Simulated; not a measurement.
```
Ni
1.0
     2.75508    0.00000    0.00000
     0.00000    2.75508    0.00000
     0.00000    0.00000    2.75508
Ni
2
Direct
  0.00000 0.00000 0.00000
  0.50000 0.50000 0.50000
```

Space group Im-3m; a cell that goes back to a database of computed crystals (as listed there, or changed since), not necessarily the ambient phase; spin-polarised.

Theory: DFT PBEsol, scalar-relativistic, plane waves, PAW.

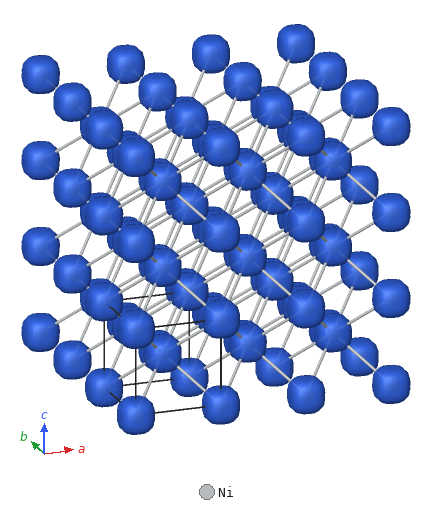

Ni. Isosurface of the spin density (up minus down) at +0.15 e/Å³ (blue), seen at an oblique angle. Sticks mark near contacts.

### Which atoms carry the moments, and with what signs?

The largest spin moments sit on Ni: +0.5 μB (×2) in one cell of 2 atoms: parallel main moments, as they must be, since the calculation's own cell holds one magnetic site. The cell of the calculation (1 atoms) carries 0.5 μB of net spin moment.

A run of the PBEsol cell relaxation behind this needed 31 s of wall time on one thread of Intel Xeon Platinum 8488C (Sapphire Rapids), with a peak memory of 0.45 GiB. The host was shared, so the time is rough. The program was a development build.
